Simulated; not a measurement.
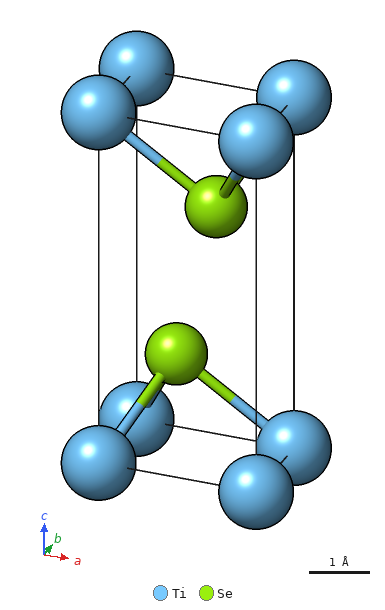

Crystal structure, ball-and-stick style, seen slightly off an axis. Lines trace the edges of the conventional unit cell.

> What is the chemical formula?

TiSe$_{2}$. The cell holds 1 Ti, 2 Se, counting shared atoms by their share.

> State the lattice type.

Primitive hexagonal lattice; the crystal system is trigonal.

> To which atoms is each Se bonded?

Each Se has three Ti in a trigonal pyramidal arrangement at about 2.5 Å.

> Describe the connectivity.

The bonds build TiSe2 layers parallel to (001).

It derives from an entry, possibly a prediction, of the Crystallography Open Database. The cell was then strained or its atoms displaced on purpose. It was run through an electronic-structure code as a DFT input.

At this level of theory the cell isn't at rest (compressed, at 5 GPa), so its distances can differ from those at equilibrium, the more so the softer the solid.

Cost: the run behind this (3 atoms in its input) took 70 s (wall time) on one thread of Arm Neoverse V1, with a peak memory of 0.66 GiB. The host was shared, so the time is rough. The program was a development build.
